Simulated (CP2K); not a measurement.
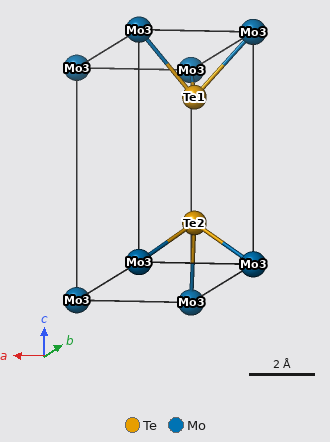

**Figure 1.** The structure as given in the input (ball-and-stick view of the cell of the calculation, seen at an oblique angle; atoms are numbered from 1 in the order of the input).

## MoTe2: single-point calculation

MoTe2 (P-6m2, 3 atoms in the cell), computed with with the settings of its input (CP2K 2026.2).

The structure derives from a Materials Project entry. The run did not end well. The geometry comes from this level: r2scan-rvv10.

### Input file
```
&GLOBAL
 PROJECT run
 RUN_TYPE ENERGY_FORCE
 PRINT_LEVEL LOW
&END GLOBAL
&FORCE_EVAL
 METHOD QS
 STRESS_TENSOR ANALYTICAL
 &DFT
  BASIS_SET_FILE_NAME BASIS_MOLOPT
  POTENTIAL_FILE_NAME GTH_POTENTIALS
  &QS
   EXTRAPOLATION USE_GUESS
  &END QS
  &MGRID
   CUTOFF 350
   REL_CUTOFF 50
  &END MGRID
  &XC
   &XC_FUNCTIONAL PBE
   &END XC_FUNCTIONAL
  &END XC
  &KPOINTS
   SCHEME MONKHORST-PACK 5 5 3
   SYMMETRY F
   FULL_GRID F
  &END KPOINTS
  &SCF
   ADDED_MOS 9
   EPS_SCF 1e-6
   MAX_SCF 2
   &DIAGONALIZATION
   &END DIAGONALIZATION
   &MIXING
    METHOD BROYDEN_MIXING
    ALPHA 0.3
   &END MIXING
   &SMEAR
    METHOD FERMI_DIRAC
    ELECTRONIC_TEMPERATURE [K] 232
   &END SMEAR
   &PRINT
    &ITERATION_INFO
    &END ITERATION_INFO
   &END PRINT
  &END SCF
  &PRINT
   &BAND_STRUCTURE
    FILE_NAME bands.bs
    ADDED_MOS 6
    &KPOINT_SET
     UNITS B_VECTOR
     SPECIAL_POINT 0.00000000 0.00000000 0.00000000
     NPOINTS 0
    &END KPOINT_SET
    &KPOINT_SET
     UNITS B_VECTOR
     SPECIAL_POINT 0.50000000 0.00000000 0.00000000
     NPOINTS 0
    &END KPOINT_SET
    &KPOINT_SET
     UNITS B_VECTOR
     SPECIAL_POINT 0.33333333 0.33333333 0.00000000
     NPOINTS 0
    &END KPOINT_SET
    &KPOINT_SET
     UNITS B_VECTOR
     SPECIAL_POINT 0.00000000 0.00000000 0.50000000
     NPOINTS 0
    &END KPOINT_SET
    &KPOINT_SET
     UNITS B_VECTOR
     SPECIAL_POINT 0.50000000 0.00000000 0.50000000
     NPOINTS 0
    &END KPOINT_SET
    &KPOINT_SET
     UNITS B_VECTOR
     SPECIAL_POINT 0.33333333 0.33333333 0.50000000
     NPOINTS 0
    &END KPOINT_SET
    &KPOINT_SET
     UNITS B_VECTOR
     SPECIAL_POINT 0.19270800 0.19270800 0.00000000
     NPOINTS 0
    &END KPOINT_SET
   &END BAND_STRUCTURE
  &END PRINT
 &END DFT
 &SUBSYS
  &CELL
   A 3.53712650 0.00000000 0.00000000
   B -1.76856325 3.06324141 0.00000000
   C 0.00000000 -0.00000000 7.82682504
  &END CELL
  &COORD
   SCALED
   Te 0.33333333 0.66666667 0.77051540
   Te 0.33333333 0.66666667 0.22948460
   Mo 0.00000000 -0.00000000 -0.00000000
  &END COORD
  &KIND Te
   BASIS_SET DZVP-MOLOPT-SR-GTH
   POTENTIAL GTH-PBE
  &END KIND
  &KIND Mo
   BASIS_SET DZVP-MOLOPT-SR-GTH
   POTENTIAL GTH-PBE
  &END KIND
 &END SUBSYS
 &PRINT
  &STRESS_TENSOR
  &END STRESS_TENSOR
  &FORCES
  &END FORCES
 &END PRINT
&END FORCE_EVAL
```

Run as:
```bash
cp2k.psmp -i run.inp
```

### Log
```
rsyb6y

 CP2K| version string:                                       CP2K version 2026.2
 CP2K|            td4 dftd4_v4_2 s_dftd3 mctc-lib tblite sirius libvori libbqb l
 CP2K|            libvdwxc hdf5 trexio greenx
 CP2K| Input file name                                                   run.inp

 GLOBAL| Force Environment number                                              1
 GLOBAL| Cholesky decomposition library                                ScaLAPACK
 GLOBAL| Direct generalized diagonalization requested                          F
 GLOBAL| Matrix multiplication library                                 ScaLAPACK

 GENERATE|  Preliminary Number of Bonds generated:                             0
 GENERATE|  Achieved consistency in connectivity generation.

 *******************************************************************************
 *******************************************************************************
 **                                                                           **
 **     #####                         ##              ##                      **
 **    ##   ##            ##          ##              ##                      **
 **   ##     ##                       ##            ######                    **
 **   ##     ##  ##   ##  ##   #####  ##  ##   ####   ##    #####    #####    **
 **   ##     ##  ##   ##  ##  ##      ## ##   ##      ##   ##   ##  ##   ##   **
 **   ##  ## ##  ##   ##  ##  ##      ####     ###    ##   ######   ######    **
 **    ##  ###   ##   ##  ##  ##      ## ##      ##   ##   ##       ##        **
 **     #######   #####   ##   #####  ##  ##  ####    ##    #####   ##        **
 **           ##                                                    ##        **
 **                                                                           **
 **                                                ... make the atoms dance   **
 **                                                                           **
 **                      J. Chem. Phys. 152, 194103 (2020)                    **
 **                                                                           **
 *******************************************************************************

 TOTAL NUMBERS AND MAXIMUM NUMBERS

  Total number of            - Atomic kinds:                                   2
                             - Atoms:                                          3
                             - Shell sets:                                     3
                             - Shells:                                        18
                             - Primitive Cartesian functions:                 17
                             - Cartesian basis functions:                     59
                             - Spherical basis functions:                     52

  Maximum angular momentum of- Orbital basis functions:                        3
                             - Local part of the GTH pseudopotential:          2
                             - Non-local part of the GTH pseudopotential:      4

 SCF PARAMETERS         Density guess:                                    ATOMIC
                        --------------------------------------------------------
                        max_scf:                                               2
                        max_scf_history:                                       0
                        max_diis:                                              4
                        --------------------------------------------------------
                        eps_scf:                                        1.00E-06
                        eps_scf_history:                                0.00E+00
                        eps_diis:                                       1.00E-01
                        eps_eigval:                                     1.00E-05
                        --------------------------------------------------------
                        level_shift [a.u.]:                             0.000000
                        added MOs                                         9    0
                        --------------------------------------------------------
                        Mixing method:                            BROYDEN_MIXING
                                                charge density mixing in g-space
                        --------------------------------------------------------
                        Smear method:                                FERMI_DIRAC
                        Electronic temperature [K]:                        232.0
                        Electronic temperature [a.u.]:                  7.35E-04
                        Accuracy threshold:                             1.00E-10
                        --------------------------------------------------------
                        No outer SCF

 Extrapolation method: initial_guess

 Number of electrons:                                                         26
 Number of occupied orbitals:                                                 13
 Number of molecular orbitals:                                                22

 Number of orbital functions:                                                 52
 Number of independent orbital functions:                                     52

 SCF WAVEFUNCTION OPTIMIZATION

  ------------------------------------------------------------------------------
     1 NoMix/Diag. 0.30E+00    0.8     0.84988502       -84.9326918842 -8.49E+01
     2 Broy./Diag. 0.30E+00    1.3     0.24738391       -86.2585349031 -1.33E+00

  Leaving inner SCF loop after reaching     2 steps.

  Electronic density on regular grids:        -26.0000000000        0.0000000000
  Core density on regular grids:               25.9999999960       -0.0000000040
  Total charge density on r-space grids:       -0.0000000039
  Total charge density g-space grids:          -0.0000000039

  Overlap energy of the core charge distribution:               0.00000000008032
  Self energy of the core charge distribution:               -163.90591622339872
  Core Hamiltonian energy:                                     34.79443963616250
  Hartree energy:                                              54.43773335575004
  Exchange-correlation energy:                                -11.58479167167148
  Electronic entropic energy:                                  -0.00000000000001
  Fermi energy:                                                 0.23540025281879

  Total energy:                                               -86.25853490307735
  Total energy (extrapolated to T->0):                        -86.25853490307735

 *******************************************************************************
 *   ___                                                                       *
 *  /   \                                                                      *
 * [ABORT]                                                                     *
 *  \___/     SCF run NOT converged. To continue the calculation regardless,   *
 *    |             please set the keyword IGNORE_CONVERGENCE_FAILURE.         *
 *  O/|                                                                        *
 * /| |                                                                        *
 *******************************************************************************

 ===== Routine Calling Stack =====

            4 scf_env_do_scf
            3 qs_energies
            2 qs_forces
            1 CP2K
```

### Outcome

| quantity | value |
| --- | --- |
| outcome | not converged |
| space group (tolerance 0.01 Å) | P-6m2 (187) |
| hardware | 2 threads of AMD EPYC (Zen 3), 24 GiB of memory available, shared host |
| wall time | 4.4 s (CPU time 7.6 s) |
| peak memory | 0.31 GiB |

Some settings of this run were drawn to be unusual or wrong. The run did not converge. Its last values are not results.
